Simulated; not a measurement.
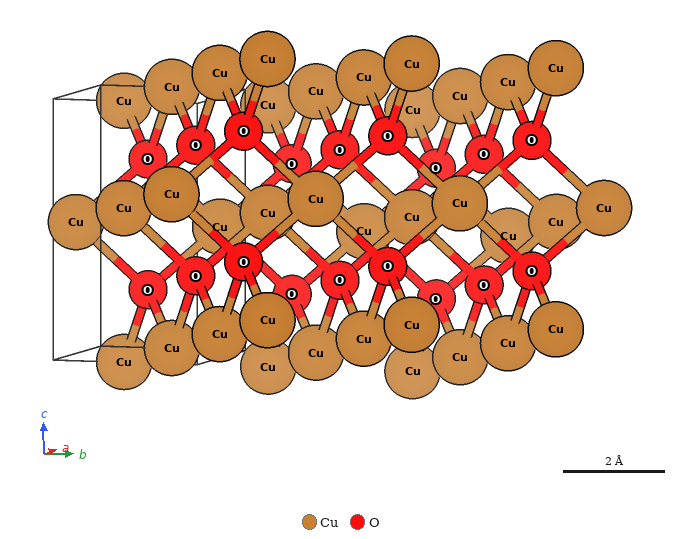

Figure 1. The input geometry (ball-and-stick view of the cell of the calculation, repeated 3 × 3 × 1, seen at an oblique angle). An atom can appear more than once, as a periodic image. Near neighbours in the periodic cell (some may lie outside the picture): Cu has 4 O at 1.99 Å; O has 4 Cu at 1.99 Å.

Geometry relaxation, with input and output: CuO (part 1 of 2)

The run: geometry relaxation of CuO (4 atoms in the cell). Method and program: DFT PBE, scalar-relativistic, plane waves, PAW, no spin polarisation.

The structure derives from an entry of the Crystallography Open Database. It belongs to a series of runs on one base structure; here: volume × 1.06, shape and atoms relaxed.

## The program's output
```
Warning: 4 symmetry operations that the atoms keep within the bar at which the run's group was sought (crystal.symmetry.tolerance 1.0e-5, or twice it) were not taken beside the 4 unitary ones that the detection took (of a slab, those that keep its plane). If the more symmetric cell is meant, write the vectors of crystal.lattice to more decimals, or, with the positions in fractional coordinates, give it by lengths and angles (which lays the cell in the standard orientation, to which the deck's other Cartesian keys then refer), with the lengths that are meant to be equal typed equal, the angles likewise, and each angle that the symmetry fixes typed at its exact value (of a frozen-density pass: in the run whose state it reads). The detection then takes those 4 too, where the atoms keep them as a group. The lattice (crystal.lattice as typed, or as saved on a frozen-density pass laid at its state's geometry) misses each of them by more than the tolerance, the farthest off changing a squared length by the fraction 4.8e-5. The run does not impose them: its cell is that one, or, where this deck is also told that its lattice was moved onto its group, that cell laid onto the operations that were taken. If the cell is strained on purpose, what lies past the tolerance is rightly left out.
Engine: dft, aarch64-unknown-linux-gnu
Pseudopotentials: kind: paw
Pseudopotential: Cu, paw, valence charge 19, recommended cutoff 420 eV (normal), Cu.paw
Pseudopotential: O, paw, valence charge 6, recommended cutoff 420 eV (normal), O.paw
Functional definition: PBE
  parameter kappa = 0.804
  parameter beta = 0.06672455060314922
  exchange = pbe_x(kappa = kappa, mu = beta*pi^2/3)
  correlation = pbe_c(beta = beta)
Crystal: 4 atoms, lattice volume = 47.477 Å³
Basis set: ecut = 420 eV, 945 PW (Γ), exchange–correlation on 48×48×72 points (8 copies of the dense FFT grid, shifted against one another)
Bands: 30, of which v1, the nominal top of the filled ones, is band 25 counted from 1 (24 counted from 0)
Symmetry: 4 space group operations
Space group: C2/c (ITA 15), of the structure as read, at distance tolerance 3.6e-5 Å
k-points: 429 of 1568
Non-local potential: Cu, projectors of the file, l = 0: 3, l = 1: 2, l = 2: 3, l = 3: 1
Non-local potential: O, projectors of the file, l = 0: 2, l = 1: 2, l = 2: 1
PAW form: soft (Blöchl's): semilocal exchange-correlation on the pseudo side does not see the compensation charge
PAW one-centre angular grid: Cu, 590 points (default); XC on 64 Gauss nodes
PAW one-centre angular grid: O, 110 points (default); XC on 64 Gauss nodes
Initial density: superposition of atomic densities (neutral atoms: chi_scale 0, normalization atom), corrected by the library's trained network
Initial wavefunctions: pseudopotential atomic-orbital guess
Functional: x = pbe(κ = 0.804, μ = 0.2195149727645171), c = pbe(β = 0.06672455060314922)
SCF iter   1: F=—  HF=-14382.507840 eV  |F-HF|=—  |Δ(HF+E_count)|=         —  Δρ=5.72e-3  dr2=5.04e-3  ethr=1.77e-3  ⟨swp⟩=5.0  Hψ=45860  notcnv=0
preconditioner: auto → LDOS  [metal: Δε(μ)=0.008 eV  Ē_g=10.612 eV  σ=0.100 eV  W_gap=0.04  n_scr=16 (ndim 8)  ℏωp=31.4 eV  f_vac=0.071  D(μ)=2.52/eV (n_scr^D=20)  β→1.0]
SCF iter   2: F=—  HF=-14382.507173 eV  |F-HF|=—  |Δ(HF+E_count)|=   6.67e-4  Δρ=1.71e-3  dr2=5.70e-4  ethr=1.01e-5  ⟨swp⟩=2.0  Hψ=22813  notcnv=0
SCF iter   3: F=—  HF=-14382.507065 eV  |F-HF|=—  |Δ(HF+E_count)|=   1.08e-4  Δρ=6.78e-4  dr2=1.26e-4  ethr=1.14e-6  ⟨swp⟩=2.0  Hψ=20068  notcnv=0
SCF iter   4: F=—  HF=-14382.507038 eV  |F-HF|=—  |Δ(HF+E_count)|=   2.65e-5  Δρ=5.08e-4  dr2=8.06e-5  ethr=2.52e-7  ⟨swp⟩=2.0  Hψ=23325  notcnv=0
SCF iter   5: F=—  HF=-14382.506982 eV  |F-HF|=—  |Δ(HF+E_count)|=   5.64e-5  Δρ=3.19e-4  dr2=3.04e-5  ethr=1.61e-7  ⟨swp⟩=1.0  Hψ=12740  notcnv=0
SCF iter   6: F=—  HF=-14382.506976 eV  |F-HF|=—  |Δ(HF+E_count)|=   5.45e-6  Δρ=1.01e-4  dr2=2.96e-6  ethr=6.07e-8  ⟨swp⟩=2.4  Hψ=16876  notcnv=0
SCF iter   7: F=-14382.506976 eV  HF=-14382.506976 eV  |F-HF|=9.19e-8  |Δ(HF+E_count)|=   5.43e-7  Δρ=1.61e-5  dr2=8.82e-8  ethr=2.00e-10  ⟨swp⟩=6.9  Hψ=83910  notcnv=0
SCF 1 converged in 7 iterations: F = -14382.506976 eV  dr2 = 8.82e-8
  greatest PAW one-centre occupation: 1.000 electrons in one spin orbital (limit 2), on the Cu atom at site 1 (counted from 0), in its partial waves of l = 0
relax step   1: F+E_penalty+E_count = -14382.50697563 eV  Δ(F+E_penalty+E_count) = +0.000e0 eV  max|allowed force component| = 3.699e-5 eV/Å  Δτ_max = 0.0000 Å  P = -7.343 GPa  Ω = 47.477 Å³  fix = [volume]  reactions: volume -7.343 GPa  (7 SCF iters, dr2 threshold 1.00e-7 eV, accepted)
Basis set: ecut = 420 eV, 929 PW (Γ), exchange–correlation on 48×48×72 points (8 copies of the dense FFT grid, shifted against one another)
Initial density: handed on by an earlier stage of this run
Initial wavefunctions: those handed on with the density
iter 1 solved again at ethr=6.96e-8 eV; its pass at ethr=3.10e-3 eV (dr2=3.48e-5 eV) is discarded
SCF iter   1: F=—  HF=-14382.508356 eV  |F-HF|=—  |Δ(HF+E_count)|=         —  Δρ=4.82e-4  dr2=3.00e-5  ethr=6.96e-8  ⟨swp⟩=3.0  Hψ=64151  notcnv=0
preconditioner: auto → LDOS  [metal: Δε(μ)=0.001 eV  Ē_g=10.609 eV  σ=0.100 eV  W_gap=0.01  n_scr=16 (ndim 8)  ℏωp=31.4 eV  f_vac=0.072  D(μ)=2.53/eV (n_scr^D=20)  β→1.0]
SCF iter   2: F=—  HF=-14382.508325 eV  |F-HF|=—  |Δ(HF+E_count)|=   3.06e-5  Δρ=2.89e-4  dr2=2.16e-5  ethr=6.01e-8  ⟨swp⟩=2.0  Hψ=20198  notcnv=0
SCF iter   3: F=—  HF=-14382.508321 eV  |F-HF|=—  |Δ(HF+E_count)|=   4.01e-6  Δρ=1.15e-4  dr2=3.63e-6  ethr=4.33e-8  ⟨swp⟩=2.0  Hψ=20949  notcnv=0
SCF iter   4: F=—  HF=-14382.508320 eV  |F-HF|=—  |Δ(HF+E_count)|=   1.36e-6  Δρ=5.42e-5  dr2=1.15e-6  ethr=7.26e-9  ⟨swp⟩=2.1  Hψ=20559  notcnv=0
SCF iter   5: F=—  HF=-14382.508320 eV  |F-HF|=—  |Δ(HF+E_count)|=   1.03e-7  Δρ=3.76e-5  dr2=4.04e-7  ethr=8.00e-10  ⟨swp⟩=7.7  Hψ=79375  notcnv=0
SCF iter   6: F=-14382.508320 eV  HF=-14382.508320 eV  |F-HF|=1.51e-8  |Δ(HF+E_count)|=   5.71e-8  Δρ=7.26e-6  dr2=1.57e-8  ethr=8.00e-10  ⟨swp⟩=7.8  Hψ=80512  notcnv=0
SCF 2 converged in 6 iterations: F = -14382.508320 eV  dr2 = 1.57e-8
relax step   2: F+E_penalty+E_count = -14382.50831993 eV  Δ(F+E_penalty+E_count) = -1.344e-3 eV  max|allowed force component| = 2.735e-5 eV/Å  Δτ_max = 0.0000 Å  P = -7.122 GPa  Ω = 47.477 Å³  energy of the carried Pulay correction = +3.539e-5 eV  fix = [volume]  reactions: volume -7.122 GPa  (6 SCF iters, dr2 threshold 4.00e-7 eV, accepted)
iter 1 solved again at ethr=9.99e-9 eV; its pass at ethr=3.10e-3 eV (dr2=4.99e-6 eV) is discarded
SCF iter   1: F=—  HF=-14382.508480 eV  |F-HF|=—  |Δ(HF+E_count)|=         —  Δρ=1.77e-4  dr2=4.00e-6  ethr=9.99e-9  ⟨swp⟩=3.0  Hψ=61854  notcnv=0
preconditioner: auto → LDOS  [metal: Δε(μ)=0.002 eV  Ē_g=10.609 eV  σ=0.100 eV  W_gap=0.01  n_scr=16 (ndim 8)  ℏωp=31.4 eV  f_vac=0.072  D(μ)=2.52/eV (n_scr^D=20)  β→1.0]
SCF iter   2: F=—  HF=-14382.508434 eV  |F-HF|=—  |Δ(HF+E_count)|=   4.61e-5  Δρ=9.41e-5  dr2=2.31e-6  ethr=8.01e-9  ⟨swp⟩=2.0  Hψ=20192  notcnv=0
SCF iter   3: F=—  HF=-14382.508434 eV  |F-HF|=—  |Δ(HF+E_count)|=   3.24e-7  Δρ=4.46e-5  dr2=5.50e-7  ethr=4.62e-9  ⟨swp⟩=2.0  Hψ=22544  notcnv=0
SCF iter   4: F=-14382.508434 eV  HF=-14382.508434 eV  |F-HF|=1.29e-7  |Δ(HF+E_count)|=   2.09e-7  Δρ=1.92e-5  dr2=1.51e-7  ethr=3.35e-10  ⟨swp⟩=6.0  Hψ=81077  notcnv=0
SCF 3 converged in 4 iterations: F = -14382.508434 eV  dr2 = 1.51e-7
relax step   3: F+E_penalty+E_count = -14382.50843374 eV  Δ(F+E_penalty+E_count) = -1.138e-4 eV  max|allowed force component| = 1.614e-5 eV/Å  Δτ_max = 0.0000 Å  P = -7.043 GPa  Ω = 47.477 Å³  energy of the carried Pulay correction = +4.829e-5 eV  fix = [volume]  reactions: volume -7.043 GPa  (4 SCF iters, dr2 threshold 1.68e-7 eV, accepted)
Initial wavefunctions: pseudopotential atomic-orbital guess (no wavefunctions were taken with the density)
iter 1 solved again at ethr=1.16e-7 eV; its pass at ethr=3.10e-3 eV (dr2=5.80e-5 eV) is discarded
SCF iter   1: F=—  HF=-14382.508419 eV  |F-HF|=—  |Δ(HF+E_count)|=         —  Δρ=1.06e-4  dr2=3.74e-7  ethr=1.16e-7  ⟨swp⟩=3.0  Hψ=78883  notcnv=0
SCF iter   2: F=—  HF=-14382.508425 eV  |F-HF|=—  |Δ(HF+E_count)|=   5.25e-6  Δρ=2.82e-5  dr2=2.26e-7  ethr=7.47e-10  ⟨swp⟩=2.0  Hψ=20970  notcnv=0
SCF iter   3: F=—  HF=-14382.508424 eV  |F-HF|=—  |Δ(HF+E_count)|=   5.23e-8  Δρ=1.21e-5  dr2=4.33e-8  ethr=4.51e-10  ⟨swp⟩=2.1  Hψ=20138  notcnv=0
SCF iter   4: F=—  HF=-14382.508424 eV  |F-HF|=—  |Δ(HF+E_count)|=   1.73e-8  Δρ=7.76e-6  dr2=1.81e-8  ethr=8.67e-11  ⟨swp⟩=2.0  Hψ=21061  notcnv=0
SCF iter   5: F=—  HF=-14382.508424 eV  |F-HF|=—  |Δ(HF+E_count)|=   3.65e-8  Δρ=6.35e-6  dr2=9.51e-9  ethr=3.63e-11  ⟨swp⟩=1.0  Hψ=12870  notcnv=0
SCF iter   6: F=—  HF=-14382.508424 eV  |F-HF|=—  |Δ(HF+E_count)|=   5.32e-8  Δρ=2.03e-6  dr2=9.67e-10  ethr=1.90e-11  ⟨swp⟩=1.0  Hψ=12898  notcnv=0
SCF iter   7: F=-14382.508424 eV  HF=-14382.508424 eV  |F-HF|=1.27e-10  |Δ(HF+E_count)|=   5.89e-9  Δρ=3.06e-7  dr2=2.05e-11  ethr=1.00e-12  ⟨swp⟩=4.4  Hψ=63230  notcnv=0
SCF 4 converged in 7 iterations: F = -14382.508424 eV  dr2 = 2.05e-11
relax step   4: F+E_penalty+E_count = -14382.50842449 eV  Δ(F+E_penalty+E_count) = +9.249e-6 eV  max|allowed force component| = 1.629e-5 eV/Å  Δτ_max = 0.0000 Å  P = -7.040 GPa  Ω = 47.477 Å³  fix = [volume]  reactions: volume -7.040 GPa  stress off target by 3.92e-2 GPa on what of the cell is left free  SCF on the basis re-selected at this cell (its energy is not comparable with the rows above)  (7 SCF iters)
```

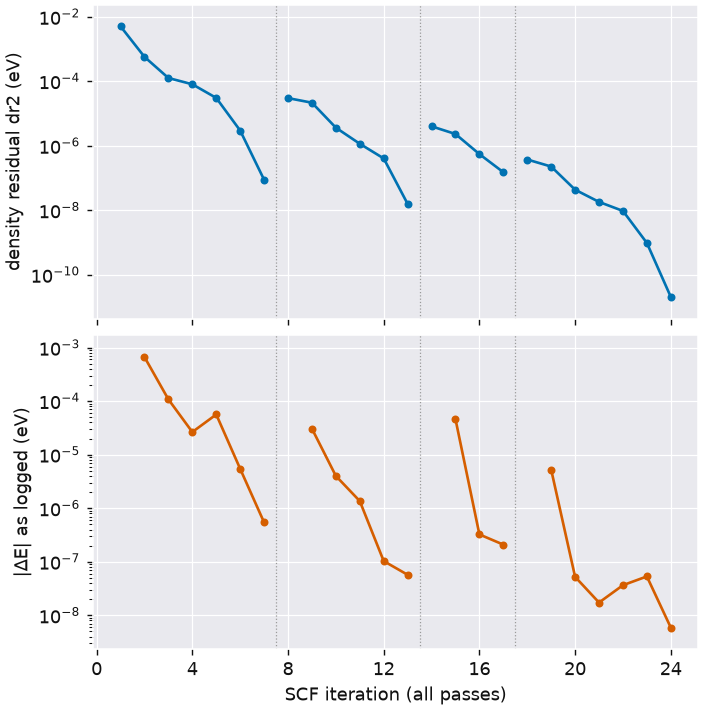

Figure 2. Convergence of the self-consistent field: density residual dr2 and size of the energy change against the SCF iteration. The dotted lines part the SCF passes of the relaxation: geometry steps, rejected trials and re-solves on a re-selected basis. The passes take 7, 6, 4 and 7 iterations.

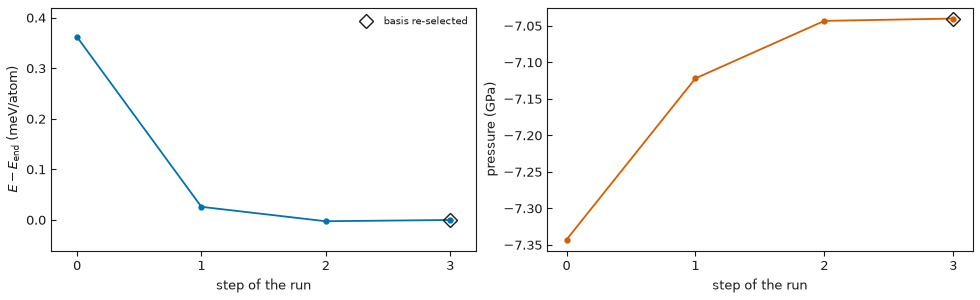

Figure 3. Progress of the relaxation, step by step (the first geometry is step 0 here and step 1 in the log).

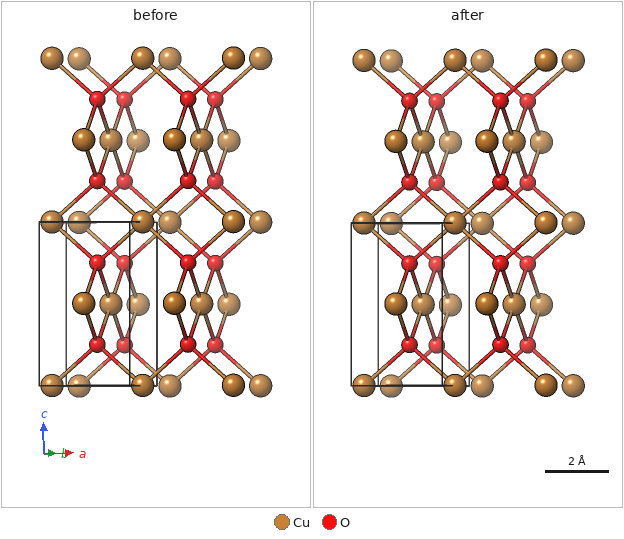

Figure 4. Before (left) and after (right) the relaxation, at one scale (ball-and-stick view of the cell of the calculation, repeated 2 × 2 × 2, seen at an oblique angle). Over 2 geometry steps the energy falls by 0.4 meV per atom. Pressure: −7.34 GPa at the start and −7.04 GPa at the end. No atom moves by more than 0.005 Å relative to the cell. The drawn cell changes at constant volume: a = b 3.017 → 3.027 Å (+0.3 %), c 5.216 → 5.182 Å (−0.6 %). The space group (tolerance 0.01 Å) goes from Cccm (No. 66) to P4_2/mmc (No. 131). A last SCF at the same geometry on a re-selected plane-wave basis shifts the energy by +0.0 meV per atom. (Atoms are counted from 1 in the order of the input.)

```
basis re-selected at this cell: Δ(F+E_penalty+E_count) = +9.249e-6 eV, ΔP = +0.003 GPa vs the last step (what re-selecting the basis moved, of the pressure what is left beyond the Pulay correction that the steps carried, after the strain that the cell walked since its last selection, with what the two solves' SCF thresholds leave and, on support functions, any second-order correction that the steps lacked; it is no measure of the basis error at this ecutwfc). This SCF's stress stands 3.92e-2 GPa from its target on what of the cell is left free (relax.cell.stress_tol is 1.00e-1 GPa) and its largest allowed force component is 1.63e-5 eV/Å (relax.f_tol is 1.00e-2 eV/Å): within both
SCF converged after 7 iterations
Free energy (F): -14382.508424 eV
Harris-Foulkes:  -14382.508424 eV  (|F-HF|=1.27e-10)
Internal energy: -14382.495826 eV  (E = F + TS)
E sigma→0 (E₀):  -14382.502125 eV
Entropy (-TS):   -0.012598 eV (-3.150 meV/atom)
Fermi energy:    9.673108 eV
```

Run time: the PBE fixed-volume relaxation behind this (4 atoms in its input) took 2.5 min of wall time on one thread of Arm Neoverse V1, with a peak memory of 0.7 GiB. Launch command: `dft run input.yaml --threads 1 --pin off --max-ram 2560MiB --backend cpu --events-out ev --progress --plain --runs-dir out`. The host was shared, so the time is rough. The program was a development build.
